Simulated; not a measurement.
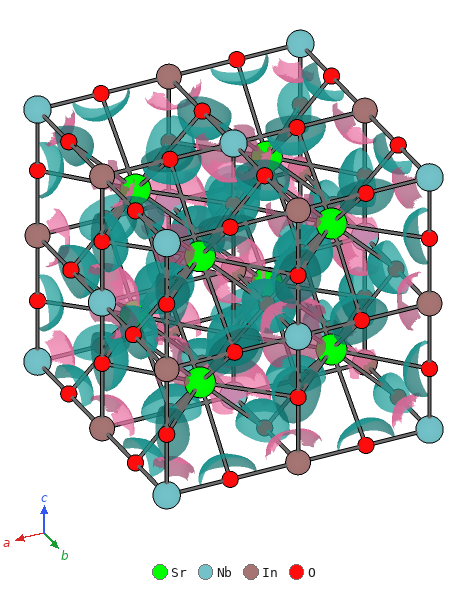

The picture shows: Sr₂NbInO₆. Deformation density (self-consistent density less superposed neutral spherical atoms): teal surfaces at +0.1 and pink ones at −0.1 e/Å³, in the conventional cell seen at an oblique angle (the regions close to the nuclei are left out). Cores are masked to 1.0 Å (Sr), 1.0 Å (Nb), 0.9 Å (In) and 0.6 Å (O).

Space group Fm-3m; not relaxed (largest force 0.5 eV/Å); the calculation finds a residual pressure of about −2 GPa at this fixed cell. The cell comes from a database of computed structures, not from a measurement.

Method: DFT PBE, scalar-relativistic, plane waves, PAW.

In a PAW calculation such maps are meaningful between the atoms, not at the nuclei.

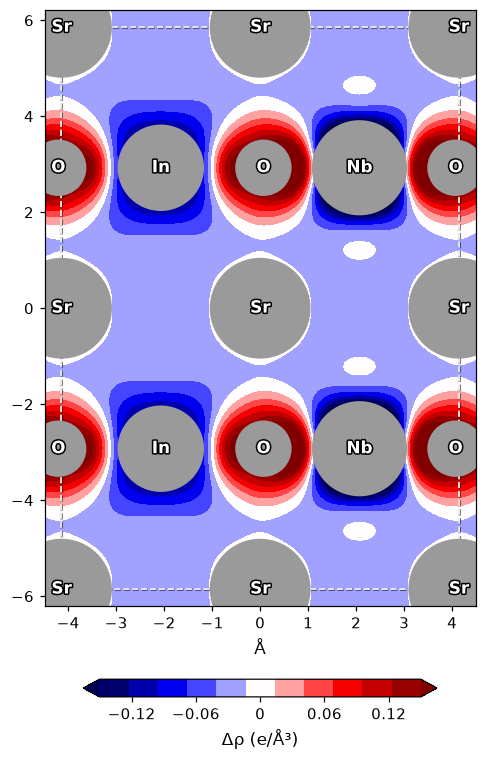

Second picture: a map on the (101) plane of the conventional cell, with grey discs over the atomic cores.

Question: Where does charge go when the atoms form this crystal?

Answer: Nb–O (2.00 Å): Δρ is +0.03 e/Å³ at the midpoint (inside or at the edge of a masked core, so read it with care). In–O (2.14 Å): Δρ is −0.006 e/Å³ at the midpoint (close to a masked core, so read it with care). O–Sr (2.93 Å): Δρ is −0.013 e/Å³ at the midpoint, so little or no bond charge builds up halfway. Nb–Sr (3.58 Å): Δρ is −0.03 e/Å³ at the midpoint. Over the whole cell, outside the masked cores, the largest gain lies at the edge of the masked core of O, and the largest loss lies at the edge of the masked core of Nb. In all about 0.30 e an atom is rearranged against the free atoms. Bader charges: Sr +1.62, Nb +2.73, In +1.89 and O −1.31 e.

The run took 56 s on 2 threads of Arm Neoverse N1, on a shared host, peak memory 0.48 GiB.
